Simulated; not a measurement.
# Al$_{2}$O$_{3}$: geometry relaxation (part 2 of 2)

Al$_{2}$O$_{3}$ (R-3c, 10 atoms in the cell); DFT PBE, scalar-relativistic, plane waves, PAW, no spin polarisation; cutoff 420 eV, 6×6×6 k-mesh, Gaussian smearing of 0.02 eV. The structure derives from an entry of the Crystallography Open Database.

Geometry of the input (Å; fractional positions):
```
2.3803  1.3742  4.3319
-2.3803  1.3742  4.3319
0.0000  -2.7485  4.3319
Al 0.3522  0.3522  0.3522
Al 0.1478  0.1478  0.1478
Al 0.6478  0.6478  0.6478
Al 0.8522  0.8522  0.8522
O  0.5567  0.9433  0.2500
O  0.2500  0.5567  0.9433
O  0.9433  0.2500  0.5567
O  0.4433  0.0567  0.7500
O  0.7500  0.4433  0.0567
O  0.0567  0.7500  0.4433
```

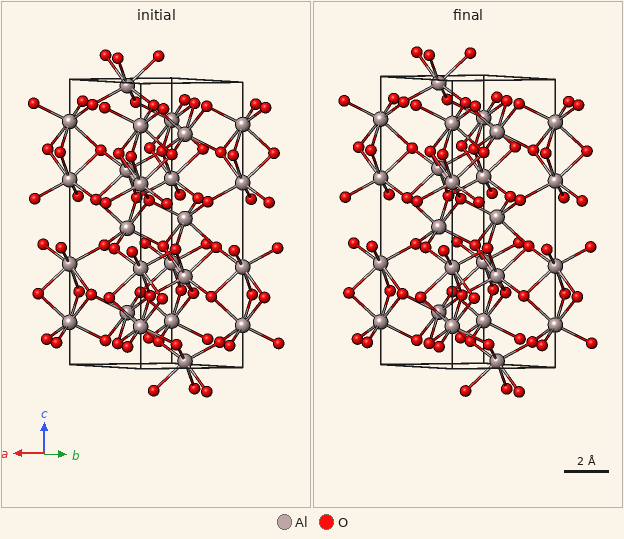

Figure 1. Before (left) and after (right) the relaxation, at one scale (ball-and-stick view of the cell 3 times as large as that of the calculation, set on its symmetry axes, with bonded neighbours outside it, seen at an oblique angle). After 5 geometry steps the energy has fallen by 5.7 meV per atom. Largest force component: 0.029 eV/Å at the start, 0.00058 eV/Å at the end. Pressure: 7.34 GPa at the start and 0.02 GPa at the end. 1 further SCF at an unchanged geometry re-selected the plane-wave basis for the new cell. No atom moves by more than 0.005 Å relative to the cell. The volume changes by +3.0 %, with a = b 4.761 → 4.809 Å (+1.0 %), c 12.996 → 13.123 Å (+1.0 %). Among the contacts that change: Al1–O10 1.854 → 1.874 Å, Al1–O5 1.973 → 1.991 Å. The space group stays R-3c (No. 167). The energy change given includes the shifts at the re-selections in mid-walk, which come without any move. A last SCF at the same geometry on a re-selected plane-wave basis shifts the energy by −0.1 meV per atom. (Atoms are counted from 1 in the order of the input.)

```
basis re-selected at this cell: Δ(F+E_penalty+E_count) = -6.030e-4 eV, ΔP = +0.006 GPa vs the last step (what re-selecting the basis moved, of the pressure what is left beyond the Pulay correction that the steps carried, after the strain that the cell walked since its last selection, with what the two solves' SCF thresholds leave and, on support functions, any second-order correction that the steps lacked; it is no measure of the basis error at this ecutwfc). This SCF's stress stands 2.06e-2 GPa from its target on what of the cell is left free (relax.cell.stress_tol is 5.00e-2 GPa) and its largest allowed force component is 5.79e-4 eV/Å (relax.f_tol is 1.00e-2 eV/Å): within both
SCF converged after 5 iterations
Free energy (F): -5569.608867 eV
Harris-Foulkes:  -5569.608867 eV  (|F-HF|=5.18e-11)
Internal energy: -5569.608867 eV  (E = F + TS)
E sigma→0 (E₀):  -5569.608867 eV
Fermi energy:    10.285356 eV
--- Per-component energies (eV) ---
  E_band       = 52.959468
  E_kinetic    = 1178.344483
  E_local      = -2008.438385  (includes V_loc(G=0)·N_el)
  E_nonlocal   = 323.392106
  E_hartree    = 743.806214
  E_xc         = -612.294251
  E_vxc        = -695.392632  (∫ρ·V_xc dr)
  E_paw        = -2820.981462  (= ΣΔE_a)
  E_vpaw       = -232.573623  (= ΣTr[D̂ρ^β])
  E_aug_tail   = 0.015143  (compensation charges beyond the density's cutoff)
  E_ewald      = -2373.452715
  E_smearing   = -0.000000  (= −TS)
  E_closure    = -0.000000  (closes the sum)
  Σ components = -5569.608867   (vs F -5569.608867, Δ=0.00e0)
--- Forces (eV/Å), atoms counted from 1 ---
  atom   1  Al     0.00000000    -0.00000000     0.00057896
  atom   2  Al     0.00000000     0.00000000    -0.00057896
  atom   3  Al    -0.00000000     0.00000000    -0.00057896
  atom   4  Al    -0.00000000    -0.00000000     0.00057896
  atom   5  O      0.00046929     0.00000000    -0.00000000
  atom   6  O     -0.00023464     0.00040641     0.00000000
  atom   7  O     -0.00023464    -0.00040641    -0.00000000
  atom   8  O     -0.00046929    -0.00000000     0.00000000
  atom   9  O      0.00023464    -0.00040641    -0.00000000
  atom  10  O      0.00023464     0.00040641     0.00000000
  max |Σ_I F_I| component: 6.40e-18 eV/Å
--- Stress (GPa, compression-positive) ---
        0.016486      -0.000000      -0.000000
       -0.000000       0.016486      -0.000000
       -0.000000      -0.000000       0.020608
  P = ⅓ Tr σ = 0.0179 GPa (0.179 kbar)
--- Band table (eV; the first three rows and the last of 32) ---
  k-point 0: bands = ["-11.6322", "-9.4200", "-9.1585", "-9.1585", "-8.8570", "-8.8570", "0.6280", "1.5892", "1.9874", "1.9874", "3.0757", "3.2042", "3.2042", "4.1851", "4.4736", "5.9889", "5.9889", "6.1269", "6.1269", "6.8998", "6.8998", "7.3290", "7.3290", "7.3600", "13.2107", "16.2833", "17.7515", "18.6462", "18.6462", "18.7968", "19.5291", "19.5291", "19.6193", "20.5182"]
  k-point 1: bands = ["-11.4950", "-9.4892", "-9.2339", "-9.1842", "-8.9213", "-8.8668", "0.7763", "1.3619", "1.8045", "2.5526", "2.5811", "3.1421", "4.0400", "4.7119", "4.7535", "5.5187", "5.8851", "6.0224", "6.1892", "6.5215", "6.7163", "7.0342", "7.2927", "7.3173", "13.8463", "16.7770", "17.3556", "18.3198", "18.3431", "18.6522", "19.6332", "19.7588", "20.0613", "20.0745"]
  k-point 2: bands = ["-11.1057", "-9.9221", "-9.2097", "-9.1822", "-9.0571", "-8.9275", "0.9638", "1.4112", "1.6318", "2.4471", "3.2059", "3.6556", "4.4106", "5.0381", "5.1490", "5.2540", "5.5725", "5.7028", "5.9665", "6.0430", "6.5584", "6.8440", "7.1540", "7.1922", "15.1631", "16.8831", "17.2582", "17.5586", "18.0604", "18.6034", "19.4273", "19.5909", "20.0543", "20.6185"]
  k-point 31: bands = ["-10.6800", "-10.6800", "-9.0254", "-9.0254", "-9.0254", "-9.0254", "1.9039", "1.9039", "3.0681", "3.0681", "3.0681", "3.0681", "3.3639", "3.3639", "5.1874", "5.1874", "5.4430", "5.4430", "5.4430", "5.4430", "7.0080", "7.0080", "7.0080", "7.0080", "15.7171", "15.7171", "18.2303", "18.2303", "19.4517", "19.4517", "19.8439", "19.8439", "19.8439", "19.8439"]
--- Relaxed structure (6 steps of the walk, 6 accepted, 2 SCFs on fresh bases) ---
  F+E_penalty+E_count = -5569.60886742 eV   max|allowed force component| = 5.790e-4 eV/Å   (the final SCF, on the basis selected at the relaxed cell)
  cell:  # Å, volume = 87.6024 Å³
    - [2.404354968323951, 1.3881549881724164, 4.374498199772046]
    - [-2.404354968323951, 1.3881549881724164, 4.374498199772046]
    - [-4.312629412666366e-34, -2.776309976395325, 4.374498199756023]
  atoms:
    - { symbol: Al, position: [0.3521453900217005, 0.3521453900217005, 0.35214539002170053] }
    - { symbol: Al, position: [0.1478546099782994, 0.1478546099782994, 0.14785460997829944] }
    - { symbol: Al, position: [0.6478546099782994, 0.6478546099782994, 0.6478546099782995] }
    - { symbol: Al, position: [0.8521453900217004, 0.8521453900217004, 0.8521453900217005] }
    - { symbol: O, position: [0.556171541338836, 0.9438284586611639, 0.2499999999999999] }
    - { symbol: O, position: [0.24999999999999983, 0.556171541338836, 0.9438284586611638] }
    - { symbol: O, position: [0.9438284586611638, 0.24999999999999978, 0.5561715413388358] }
    - { symbol: O, position: [0.4438284586611638, 0.05617154133883584, 0.75] }
    - { symbol: O, position: [0.7499999999999999, 0.4438284586611638, 0.05617154133883606] }
    - { symbol: O, position: [0.056171541338835895, 0.75, 0.44382845866116394] }
```

Trajectory as extended XYZ (Å, eV, eV/Å), 8 frames, from step=1 to step=8:
```
10
Lattice="2.3803 1.3742 4.3319 -2.3803 1.3742 4.3319 0.0000 -2.7485 4.3319" Properties=species:S:1:pos:R:3:forces:R:3 step=1 energy=-5569.55087 pressure_GPa=7.34
Al    0.0000    0.0000    4.5765    0.0000   0.0000  -0.0290
Al    0.0000    0.0000    1.9213    0.0000   0.0000   0.0290
Al    0.0000    0.0000    8.4191    0.0000   0.0000   0.0290
Al    0.0000    0.0000   11.0743    0.0000   0.0000  -0.0290
O    -0.9203    1.3742    7.5808   -0.0251   0.0000   0.0000
O    -0.7300   -1.4841    7.5808    0.0125  -0.0217   0.0000
O     1.6503    0.1099    7.5808    0.0125   0.0217   0.0000
O     0.9203   -1.3742    5.4148    0.0251   0.0000   0.0000
O     0.7300    1.4841    5.4148   -0.0125   0.0217   0.0000
O    -1.6503   -0.1099    5.4148   -0.0125  -0.0217   0.0000
10
Lattice="2.3894 1.3795 4.3535 -2.3894 1.3795 4.3535 0.0000 -2.7591 4.3535" Properties=species:S:1:pos:R:3:forces:R:3 step=2 energy=-5569.58312 pressure_GPa=4.00
Al    0.0000    0.0000    4.5983    0.0000   0.0000  -0.0083
Al    0.0000    0.0000    1.9320    0.0000   0.0000   0.0083
Al    0.0000    0.0000    8.4623    0.0000   0.0000   0.0083
Al    0.0000    0.0000   11.1286    0.0000   0.0000  -0.0083
O    -0.9241    1.3795    7.6187   -0.0253   0.0000   0.0000
O    -0.7327   -1.4901    7.6187    0.0127  -0.0219   0.0000
O     1.6568    0.1106    7.6187    0.0127   0.0219   0.0000
O     0.9241   -1.3795    5.4419    0.0253   0.0000   0.0000
O     0.7327    1.4901    5.4419   -0.0127   0.0219   0.0000
O    -1.6568   -0.1106    5.4419   -0.0127  -0.0219   0.0000
10
Lattice="2.4033 1.3875 4.3702 -2.4033 1.3875 4.3702 0.0000 -2.7750 4.3702" Properties=species:S:1:pos:R:3:forces:R:3 step=3 energy=-5569.59322 pressure_GPa=0.13
Al    0.0000    0.0000    4.6164    0.0000   0.0000   0.0087
Al    0.0000    0.0000    1.9389    0.0000   0.0000  -0.0087
Al    0.0000    0.0000    8.4941    0.0000   0.0000  -0.0087
Al    0.0000    0.0000   11.1716    0.0000   0.0000   0.0087
O    -0.9310    1.3875    7.6478   -0.0109   0.0000   0.0000
O    -0.7361   -1.5001    7.6478    0.0054  -0.0094   0.0000
O     1.6671    0.1125    7.6478    0.0054   0.0094   0.0000
O     0.9310   -1.3875    5.4627    0.0109   0.0000   0.0000
O     0.7361    1.5001    5.4627   -0.0054   0.0094   0.0000
O    -1.6671   -0.1125    5.4627   -0.0054  -0.0094   0.0000
10
Lattice="2.4031 1.3874 4.3735 -2.4031 1.3874 4.3735 0.0000 -2.7748 4.3735" Properties=species:S:1:pos:R:3:forces:R:3 step=4 energy=-5569.59300 pressure_GPa=-0.00
Al    0.0000    0.0000    4.6201    0.0000   0.0000   0.0023
Al    0.0000    0.0000    1.9401    0.0000   0.0000  -0.0023
Al    0.0000    0.0000    8.5003    0.0000   0.0000  -0.0023
Al    0.0000    0.0000   11.1803    0.0000   0.0000   0.0023
O    -0.9316    1.3874    7.6536    0.0036   0.0000   0.0000
O    -0.7357   -1.5005    7.6536   -0.0018   0.0031   0.0000
O     1.6673    0.1131    7.6536   -0.0018  -0.0031   0.0000
O     0.9316   -1.3874    5.4668   -0.0036   0.0000   0.0000
O     0.7357    1.5005    5.4668    0.0018  -0.0031   0.0000
O    -1.6673   -0.1131    5.4668    0.0018   0.0031   0.0000
10
Lattice="2.4033 1.3875 4.3726 -2.4033 1.3875 4.3726 0.0000 -2.7751 4.3726" Properties=species:S:1:pos:R:3:forces:R:3 step=5 energy=-5569.59302 pressure_GPa=-0.00
Al    0.0000    0.0000    4.6192    0.0000   0.0000   0.0023
Al    0.0000    0.0000    1.9396    0.0000   0.0000  -0.0023
Al    0.0000    0.0000    8.4985    0.0000   0.0000  -0.0023
Al    0.0000    0.0000   11.1781    0.0000   0.0000   0.0023
O    -0.9316    1.3875    7.6520    0.0006   0.0000   0.0000
O    -0.7359   -1.5005    7.6520   -0.0003   0.0005   0.0000
O     1.6674    0.1130    7.6520   -0.0003  -0.0005   0.0000
O     0.9316   -1.3875    5.4657   -0.0006   0.0000   0.0000
O     0.7359    1.5005    5.4657    0.0003  -0.0005   0.0000
O    -1.6674   -0.1130    5.4657    0.0003   0.0005   0.0000
10
Lattice="2.4033 1.3875 4.3726 -2.4033 1.3875 4.3726 0.0000 -2.7751 4.3726" Properties=species:S:1:pos:R:3:forces:R:3 step=6 energy=-5569.60876 pressure_GPa=0.32
Al    0.0000    0.0000    4.6192    0.0000   0.0000   0.0017
Al    0.0000    0.0000    1.9396    0.0000   0.0000  -0.0017
Al    0.0000    0.0000    8.4985    0.0000   0.0000  -0.0017
Al    0.0000    0.0000   11.1781    0.0000   0.0000   0.0017
O    -0.9316    1.3875    7.6520    0.0003   0.0000   0.0000
O    -0.7359   -1.5005    7.6520   -0.0002   0.0003   0.0000
O     1.6674    0.1130    7.6520   -0.0002  -0.0003   0.0000
O     0.9316   -1.3875    5.4657   -0.0003   0.0000   0.0000
O     0.7359    1.5005    5.4657    0.0002  -0.0003   0.0000
O    -1.6674   -0.1130    5.4657    0.0002   0.0003   0.0000
10
Lattice="2.4044 1.3882 4.3745 -2.4044 1.3882 4.3745 0.0000 -2.7763 4.3745" Properties=species:S:1:pos:R:3:forces:R:3 step=7 energy=-5569.60826 pressure_GPa=0.01
Al    0.0000    0.0000    4.6214    0.0000   0.0000   0.0006
Al    0.0000    0.0000    1.9404    0.0000   0.0000  -0.0006
Al    0.0000    0.0000    8.5021    0.0000   0.0000  -0.0006
Al    0.0000    0.0000   11.1831    0.0000   0.0000   0.0006
O    -0.9321    1.3882    7.6554    0.0005   0.0000   0.0000
O    -0.7361   -1.5013    7.6554   -0.0002   0.0004   0.0000
O     1.6682    0.1131    7.6554   -0.0002  -0.0004   0.0000
O     0.9321   -1.3882    5.4681   -0.0005   0.0000   0.0000
O     0.7361    1.5013    5.4681    0.0002  -0.0004   0.0000
O    -1.6682   -0.1131    5.4681    0.0002   0.0004   0.0000
10
Lattice="2.4044 1.3882 4.3745 -2.4044 1.3882 4.3745 0.0000 -2.7763 4.3745" Properties=species:S:1:pos:R:3:forces:R:3 step=8 energy=-5569.60887 pressure_GPa=0.02
Al    0.0000    0.0000    4.6214    0.0000   0.0000   0.0006
Al    0.0000    0.0000    1.9404    0.0000   0.0000  -0.0006
Al    0.0000    0.0000    8.5021    0.0000   0.0000  -0.0006
Al    0.0000    0.0000   11.1831    0.0000   0.0000   0.0006
O    -0.9321    1.3882    7.6554    0.0005   0.0000   0.0000
O    -0.7361   -1.5013    7.6554   -0.0002   0.0004   0.0000
O     1.6682    0.1131    7.6554   -0.0002  -0.0004   0.0000
O     0.9321   -1.3882    5.4681   -0.0005   0.0000   0.0000
O     0.7361    1.5013    5.4681    0.0002  -0.0004   0.0000
O    -1.6682   -0.1131    5.4681    0.0002   0.0004   0.0000
```

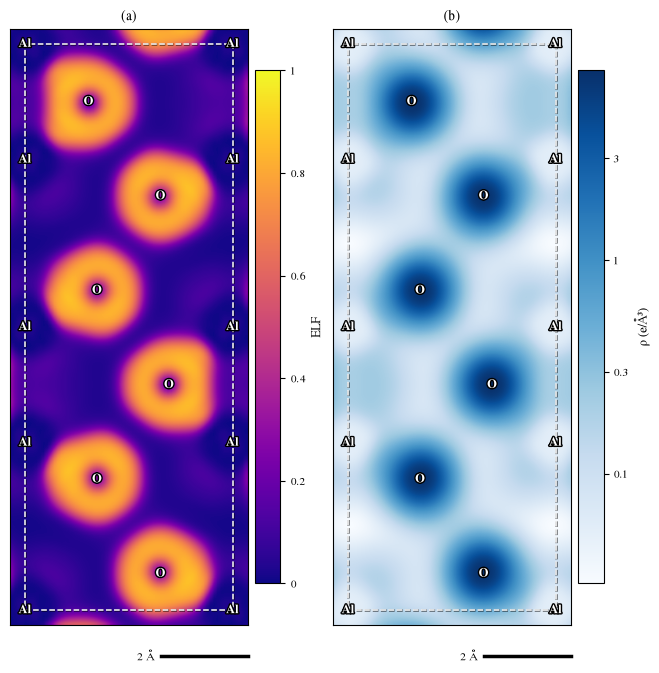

Figure 2. (a) electron localisation function; (b) valence pseudo-density on the (010) plane of the conventional cell. The section cuts through Al and O sites. Al–O (1.87 Å): ρ is about 0.63 e/Å³ halfway; the ELF is about 0.80 at the midpoint. Al–O (1.99 Å): ρ is about 0.49 e/Å³ halfway; the ELF is about 0.75 at the midpoint. Away from the nuclei the density in this plane falls to 0.03 e/Å³ at its lowest. The plotted fields are those of the smooth pseudo-waves, so they aren't physical inside the PAW spheres.

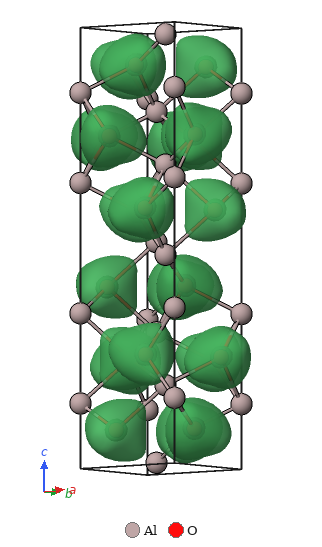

Figure 3. Isosurface of the ELF at 0.65 (green), seen at an oblique angle. Core shells and regions of very low density are left out. Sticks mark near contacts. The outline is the cell set on symmetry axes. Profiles from the grid: Al–O (1.87 Å): the ELF is about 0.80 at the midpoint. Al–O (1.99 Å): the ELF is about 0.75 at the midpoint.

Cost: a run of the PBE cell relaxation behind this (10 atoms in its input) took 26 s on 2 threads of AMD EPYC 7R43 (Zen 3), with a peak memory of 0.44 GiB. The command was `dft run input.yaml --threads 2 --pin off --max-ram 5120MiB --backend cpu --events-out ev --progress --plain --runs-dir out`. The host was shared, so the time is rough. The program was a development build.
